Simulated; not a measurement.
## Mending a geometry relaxation on TiAl3

System: TiAl3 (4 atoms in the cell).
Method of run A: DFT, b3-lyp, plane waves, PAW.

The structure derives from a Materials Project entry. Text and figures count atoms from 1; the logs count them from 0 in places.

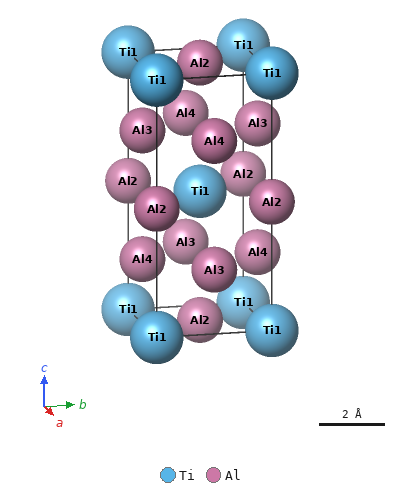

Fig. 1: The starting structure (spheres-only view of the cell 2 times as large as that of the calculation, set on its symmetry axes, seen slightly off an axis; atoms are numbered from 1 in the order of the input).

Input file, run A:
```yaml
crystal:
  lattice:
    - [-1.8442069221, 1.8442069221, 4.1237585239]
    - [1.8442069221, -1.8442069221, 4.1237585239]
    - [1.8442069221, 1.8442069221, -4.1237585239]
  atoms:
    - { symbol: Ti, position: [0.0, 0.0, 0.0] }
    - { symbol: Al, position: [0.5, 0.5, 0.0] }
    - { symbol: Al, position: [0.75, 0.25, 0.5] }
    - { symbol: Al, position: [0.25, 0.75, 0.5] }
basis:
  ecutwfc: 420
kpoints:
  mp_grid: { grid: [16, 16, 16] }
hamiltonian:
  xc: b3-lyp
scf:
  occupations: { method: gaussian, width: 0.1 }
  max_iter: 80
output:
  forces: true
  eigenvalues: true
  stress: true
relax:
  adjacent_minimum: "off"
  f_tol: 0.01
  max_steps: 30
  cell: { stress_tol: 0.1, fix: [volume] }
```

Command:
```bash
dft run input.yaml --threads 1 --pin off --max-ram 2560MiB --backend cpu --events-out ev --progress --plain --runs-dir out
```

Hardware: 1 thread of Arm Neoverse V1, 24 GiB of memory available, shared host.

Output (run A):
```
Error: YAML parse error: error: line 16 column 7: hamiltonian.xc: unknown variant `b3-lyp`, expected one of `lda`, `lda-pw`, `pw92`, `pbe`, `pbesol`, `rpbe`, `revpbe`, `blyp`, `pbe0`, `revpbe0`, `b3lyp`, `b3lyp5`, `hse06`, `wpbeh`, `hiss`, `lc_wpbe`, `cam_b3lyp`, `hf`, `r2scan`, `r2scanh`, `r2scan0`, `r2scan50`
  --> <input>:16:7
   |
14 |   mp_grid: { grid: [16, 16, 16] }
15 | hamiltonian:
16 |   xc: b3-lyp
   |       ^ hamiltonian.xc: unknown variant `b3-lyp`, expected one of `lda`, `lda-pw`, `pw92`, `pbe`, `pbesol`, `rpbe`, `revpbe`, `blyp`, `pbe0`, `revpbe0`, `b3lyp`, `b3lyp5`, `hse06`, `wpbeh`, `hiss`, `lc_wpbe`, `cam_b3lyp`, `hf`, `r2scan`, `r2scanh`, `r2scan0`, `r2scan50`
17 | scf:
18 |   occupations: { method: gaussian, width: 0.1 }
   |
```

### Diagnose this run and give a change of the input that cures it.

This input holds a deliberate fault: an unknown functional (`hamiltonian.xc`). The program refused the input: “YAML parse error: error: line 16 column 7: hamiltonian.xc: unknown variant `b3-lyp`, expected one of `lda`, `lda-pw`, `pw92`, `pbe`, `pbesol`, `rpbe`, `revpbe`, `blyp`, `pbe0`, `revpbe0`, `b3lyp`, `b3lyp5`, `hse06`, `wpbeh`, `hiss`, `lc_wpbe`, `cam_b3lyp`, `hf`, `r2scan`, `r2scanh`, `r2scan0`, `r2scan50` …”

A run of the same system that converges differs from this input as follows (lines with − go, lines with + come):
```diff
-  xc: b3-lyp
+  xc: pbe
-  max_iter: 80
```

Output, shortened to warnings, some set-up lines, iterations and results (run B):
```
Basis set: ecut = 420 eV, 1073 PW (Γ), exchange–correlation on 72×72×72 points (8 copies of the dense FFT grid, shifted against one another)
Symmetry: 16 space group operations
k-points: 349 of 4096
Initial density: superposition of atomic densities (neutral atoms: chi_scale 0, normalization atom), corrected by the library's trained network
[...]
SCF iter   1: F=—  HF=-4113.392716 eV  |F-HF|=—  |Δ(HF+E_count)|=         —  Δρ=3.29e-3  dr2=6.09e-3  ethr=1.77e-3  ⟨swp⟩=5.5  Hψ=30640  notcnv=0
SCF iter   2: F=—  HF=-4113.391794 eV  |F-HF|=—  |Δ(HF+E_count)|=   9.22e-4  Δρ=1.67e-3  dr2=1.53e-3  ethr=2.90e-5  ⟨swp⟩=1.0  Hψ=8027  notcnv=0
SCF iter   3: F=—  HF=-4113.391613 eV  |F-HF|=—  |Δ(HF+E_count)|=   1.82e-4  Δρ=2.77e-4  dr2=4.59e-5  ethr=7.29e-6  ⟨swp⟩=2.1  Hψ=6334  notcnv=0
SCF iter   4: F=—  HF=-4113.391609 eV  |F-HF|=—  |Δ(HF+E_count)|=   3.43e-6  Δρ=3.79e-5  dr2=1.07e-6  ethr=2.19e-7  ⟨swp⟩=2.4  Hψ=7081  notcnv=0
SCF iter   5: F=-4113.391609 eV  HF=-4113.391609 eV  |F-HF|=1.15e-8  |Δ(HF+E_count)|=   2.01e-7  Δρ=8.25e-6  dr2=3.19e-8  ethr=5.12e-9  ⟨swp⟩=2.1  Hψ=7039  notcnv=0
[... 7 lines ...]
SCF iter   5: F=-4113.391609 eV  HF=-4113.391609 eV  |F-HF|=9.09e-13  |Δ(HF+E_count)|=  1.82e-12  Δρ=1.85e-8  dr2=1.27e-13  ethr=1.00e-12  ⟨swp⟩=1.0  Hψ=5235  notcnv=0
SCF iter   6: F=-4113.391609 eV  HF=-4113.391609 eV  |F-HF|=9.09e-13  |Δ(HF+E_count)|=  1.82e-12  Δρ=5.34e-9  dr2=1.27e-14  ethr=1.00e-12  ⟨swp⟩=1.0  Hψ=5235  notcnv=0
SCF iter   7: F=-4113.391609 eV  HF=-4113.391609 eV  |F-HF|=0.00e0  |Δ(HF+E_count)|=    0.00e0  Δρ=1.64e-9  dr2=1.23e-15  ethr=1.00e-12  ⟨swp⟩=1.0  Hψ=11866  notcnv=0
SCF 2 converged in 7 iterations: F = -4113.391609 eV  dr2 = 1.23e-15
relax step   2: F+E_penalty+E_count = -4113.39160890 eV  Δ(F+E_penalty+E_count) = -4.002e-10 eV  max|allowed force component| = 1.041e-17 eV/Å  Δτ_max = 0.0000 Å  P = +17.467 …
basis re-selected at this cell: Δ(F+E_penalty+E_count) = -4.002e-10 eV, ΔP = -0.000 GPa vs the last step (what re-selecting the basis moved, of the pressure what is left beyond the Pulay correction that the steps carried, after the strain that the cell walked since its last selection, with what the …
SCF converged after 7 iterations
Free energy (F): -4113.391609 eV
Harris-Foulkes:  -4113.391609 eV  (|F-HF|=0.00e0)
Internal energy: -4113.383773 eV  (E = F + TS)
E sigma→0 (E₀):  -4113.387691 eV
Entropy (-TS):   -0.007836 eV (-1.959 meV/atom)
Fermi energy:    11.017560 eV
--- Per-component energies (eV) ---
  E_band       = -122.387051
  E_kinetic    = 352.938564
  E_local      = -1134.817961  (includes V_loc(G=0)·N_el)
  E_nonlocal   = 41.858166
  E_hartree    = 508.847724
  E_xc         = -221.710865
  E_vxc        = -215.435762  (∫ρ·V_xc dr)
  E_paw        = -2452.051171  (= ΣΔE_a)
  E_vpaw       = -184.625620  (= ΣTr[D̂ρ^β])
  E_aug_tail   = 0.000115  (compensation charges beyond the density's cutoff)
  E_ewald      = -1208.448345
  E_smearing   = -0.007836  (= −TS)
  E_closure    = 0.000000  (closes the sum)
  Σ components = -4113.391609   (vs F -4113.391609, Δ=0.00e0)
--- Forces (eV/Å), atoms counted from 1 ---
  atom   1  Ti    -0.00000000     0.00000000     0.00000000
  atom   2  Al    -0.00000000     0.00000000     0.00000000
  atom   3  Al     0.00000000    -0.00000000     0.00000000
  atom   4  Al     0.00000000    -0.00000000     0.00000000
  max |Σ_I F_I| component: 2.78e-17 eV/Å
--- Stress (GPa, compression-positive) ---
       17.489643       0.000000       0.000000
        0.000000      17.489643      -0.000000
        0.000000       0.000000      17.422227
  P = ⅓ Tr σ = 17.4672 GPa (174.672 kbar)
--- Relaxed structure (1 steps of the walk, 1 accepted, 1 SCFs on fresh bases) ---
  F+E_penalty+E_count = -4113.39160890 eV   max|allowed force component| = 1.041e-17 eV/Å   (the final SCF, on the basis selected at the relaxed cell)
  cell:  # Å, volume = 56.1012 Å³
    - [-1.8442069221, 1.8442069221, 4.1237585239]
    - [1.8442069221, -1.8442069221, 4.1237585239]
    - [1.8442069221, 1.8442069221, -4.1237585239]
  atoms:
    - { symbol: Ti, position: [0.0, 0.0, 0.0] }
    - { symbol: Al, position: [0.5, 0.5, 0.0] }
    - { symbol: Al, position: [0.75, 0.24999999999999997, 0.49999999999999994] }
[...]
```

The two runs side by side:

```csv
quantity,run A,run B
outcome,refused,converged
free energy per atom (eV),–,−1028.3479
gap on the mesh (eV),–,0.00
pressure (GPa),–,17.47
volume per atom (Å³),–,14.03
largest force (eV/Å),–,0.000
SCF iterations,–,13
irreducible k-points,–,349
```

Notes on run B: The cell is under a pressure of 17.5 GPa at this level, so it is not at its volume of zero pressure.
